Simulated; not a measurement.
AlRu: several calculations on one system

**1. Scan**

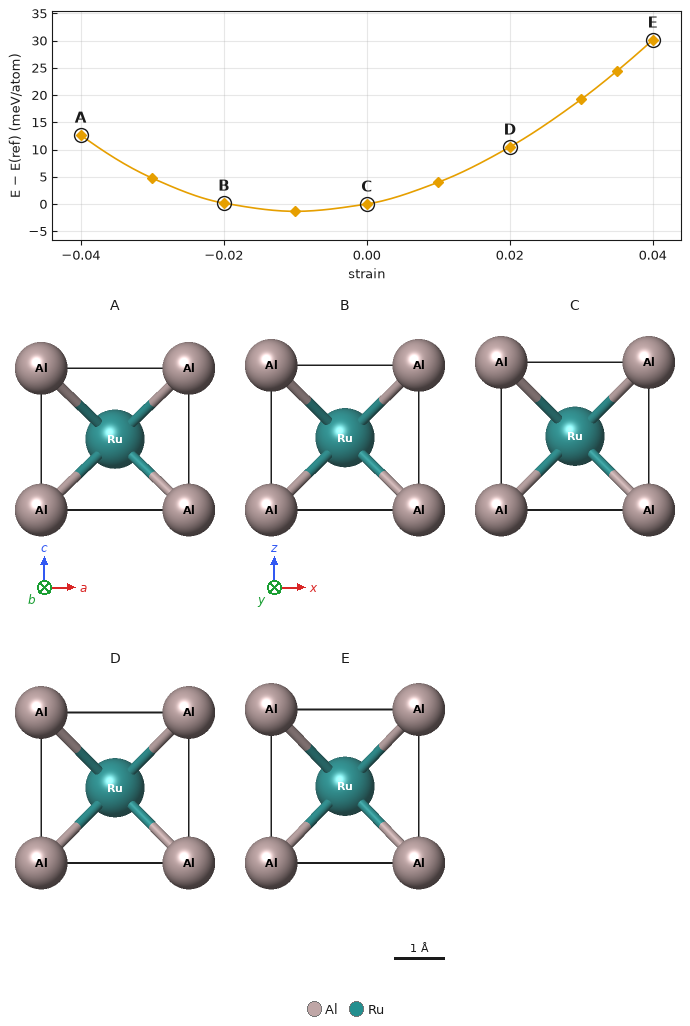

A scan of solid AlRu (Pm-3m): the cell is strained along z alone, with the atoms kept at their fractional coordinates. x, y and z are the Cartesian axes of the input. The lettered frames are marked on the plot. Style: ball-and-stick. Shown: the cell of the calculation, along the b axis.

These are results of DFT PBEsol, scalar-relativistic, plane waves, PAW, not measurements. Set-up: plane-wave cutoff 420 eV; k-point mesh 16 × 16 × 16; occupations gaussian; smearing width 0.15 eV; no spin polarisation. Energies (free energies at the smearing named) are counted from the cell as listed in its source, which wasn't relaxed.

**What does the scan show?**

The lowest computed point lies at the strain −0.01 (−1.3 meV/atom). The end points stand at 12.7 meV/atom (−0.04) and 30.1 meV/atom (0.04). The unrelaxed reference is under a pressure of −3.2 GPa, which tilts the curve. The distortion takes the space group from Pm-3m to P4/mmm. At the strain −0.04 the cell of the drawing goes c 2.992 → 2.872 Å.

**2. Scan**

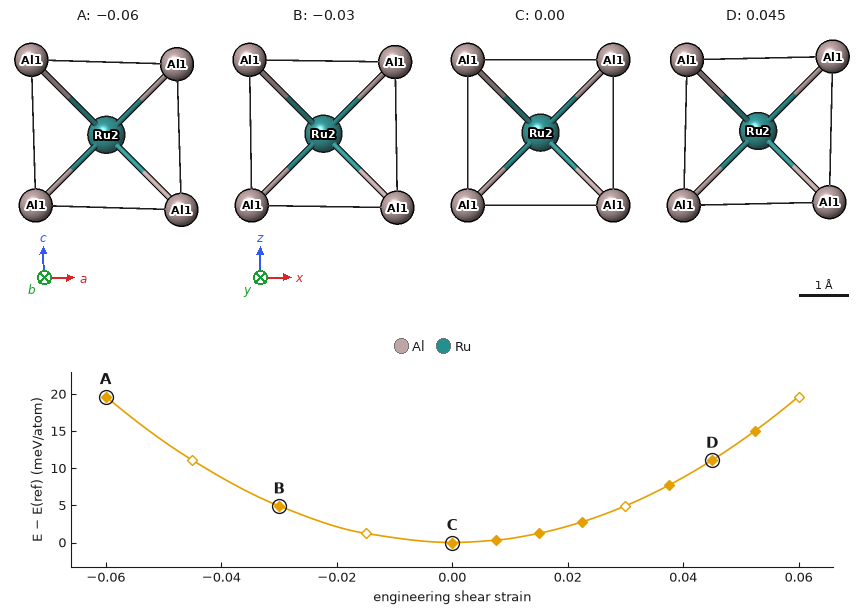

Crystalline AlRu (Pm-3m): the cell is strained in shear in the xz plane, with the atoms kept at their fractional coordinates. x, y and z are the Cartesian axes of the input. The lettered frames are marked on the plot. Hollow markers are points alike by symmetry, not computed again. The picture is a ball-and-stick view of the cell of the calculation, seen along the b axis.

Theory: DFT r2SCAN, scalar-relativistic, plane waves, PAW. Settings: plane-wave cutoff 500 eV; k-point mesh 20 × 20 × 20; occupations gaussian; smearing width 0.15 eV; no spin polarisation. Energies (free energies at the smearing named) are counted from the cell as listed in its source, which wasn't relaxed.

> Describe the profile.

The lowest computed point lies at the strain 0.00 (0.0 meV/atom). The unrelaxed reference is under a pressure of −2.0 GPa. The distortion takes the space group from Pm-3m to Cmmm. At the strain −0.06 the cell of the drawing goes a 2.992 → 2.993 Å, c 2.992 → 2.993 Å, β 90.0° → 93.4°.

The computed points:

| engineering shear strain | E − E(ref) (meV/atom) |
| --- | --- |
| −0.0600 | 19.6 |
| −0.0450 | 11.1 |
| −0.0300 | 4.9 |
| −0.0150 | 1.2 |
| 0.0000 | 0.0 |
| 0.0075 | 0.3 |
| 0.0150 | 1.2 |
| 0.0225 | 2.8 |
| 0.0300 | 4.9 |
| 0.0375 | 7.7 |
| 0.0450 | 11.1 |
| 0.0525 | 15.1 |
| 0.0600 | 19.6 |

Points that are alike by symmetry were computed once.

**3. Energy map**

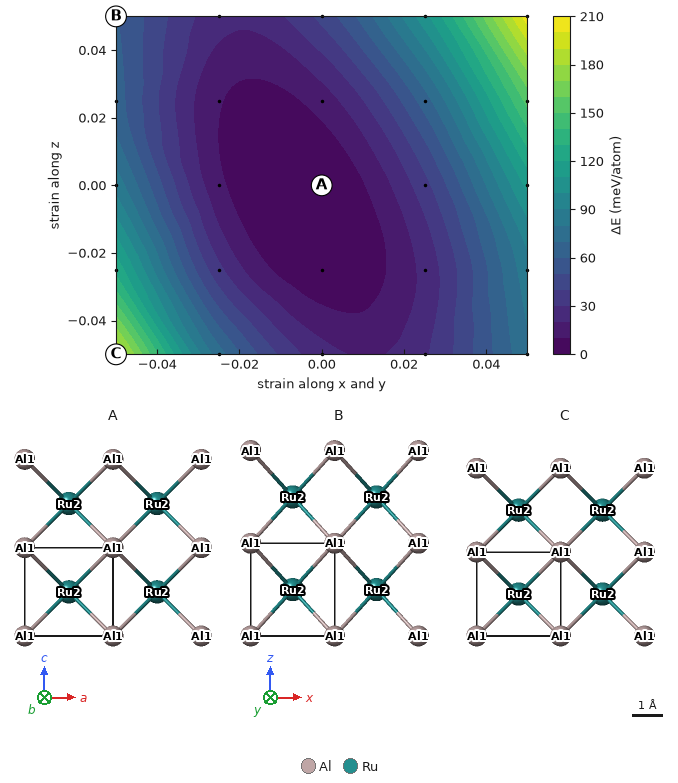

Energy scan for solid AlRu (Pm-3m), in which the cell is strained equally along x and y and separately along z, with the atoms kept at their fractional coordinates. x, y and z are the Cartesian axes of the input. The map is interpolated between the computed points (dots). The lettered frames are marked on it. A ball-and-stick model of the cell of the calculation, repeated 2 × 2 × 2 with one cell outlined, seen along the b axis.

All numbers below come from DFT PBEsol, scalar-relativistic, plane waves, PAW. Set-up: plane-wave cutoff 420 eV; k-point mesh 16 × 16 × 16; occupations gaussian; smearing width 0.15 eV; no spin polarisation. Energies (free energies at the smearing named) are counted from the cell as listed in its source, which wasn't relaxed.

Describe the energy landscape.

Answer. In pairs of (strain along x and y; strain along z): the lowest computed point lies at (0.000, 0.000) (0.0 meV/atom), the highest at (0.050, 0.050) (205.0 meV/atom). The valley is tilted: raising the in-plane strain is made harder by raising the strain along z. Over the ranges scanned the energy rises more along the first axis, the in-plane strain. The pressure runs from −24.8 GPa at (0.050, 0.050) to 41.1 GPa at (−0.050, −0.050). The frames lie at A (0.000, 0.000): 0.0 meV/atom, B (−0.050, 0.050): 60.6 meV/atom, C (−0.050, −0.050): 191.4 meV/atom.

The computed points:

Rows: strain along x and y; columns: strain along z; values in meV/atom.

```
        −0.050  −0.025  0.000  0.025  0.050
−0.050   191.4   127.1   86.1   65.0   60.6
−0.025    74.4    32.8   12.8   10.9   24.3
 0.000    24.1     2.1    0.0   14.6   43.0
 0.025    28.4    23.1   36.4   65.0  106.2
 0.050    77.3    86.1  112.4  153.0  205.0
```

Wall-clock times with 2 atoms in the input, where recorded: PBEsol single point (34 runs), 2.9 to 11 s each; r2SCAN single point (9 runs), 10 to 52 s each. They ran on one thread of Intel Xeon at 2.7 GHz. Launch command: `dft run input.yaml --threads 1 --pin off --max-ram 2560MiB --backend cpu --events-out ev --progress --plain --runs-dir out`. Each time covers all that its run computed. The hosts were shared, so the times are rough. The program was a development build.
